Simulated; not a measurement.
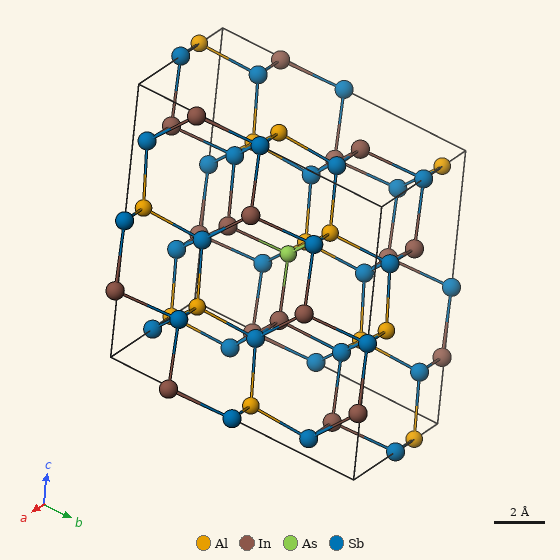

Ball-and-stick model, viewed slightly off an axis. The parallelepiped is the supercell. The host is AlInSb2, in a cell of 32 sites, and the cell is neutral.

Question: How does this supercell depart from the perfect host?

Answer: Arsenic on an antimony site (a substitutional impurity). It is bonded to two Al and two In in a distorted tetrahedral arrangement (about 2.6 Å to Al, 2.7 Å to In).

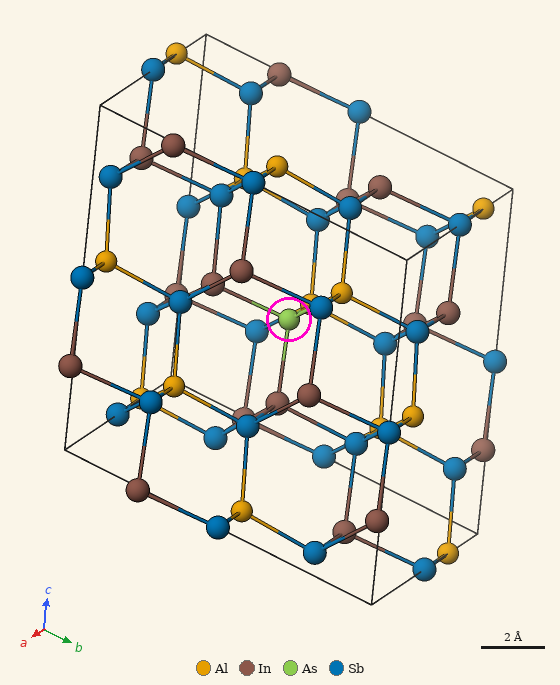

The same cell with a ring at the defect's site.

The atoms were relaxed in the host's cell with DFT PBE, scalar-relativistic, plane waves, PAW.

Timing: the PBE relaxation behind this needed 90 s of wall time on 4 threads of Intel Xeon Platinum 8488C (Sapphire Rapids). Shared machine; development build.
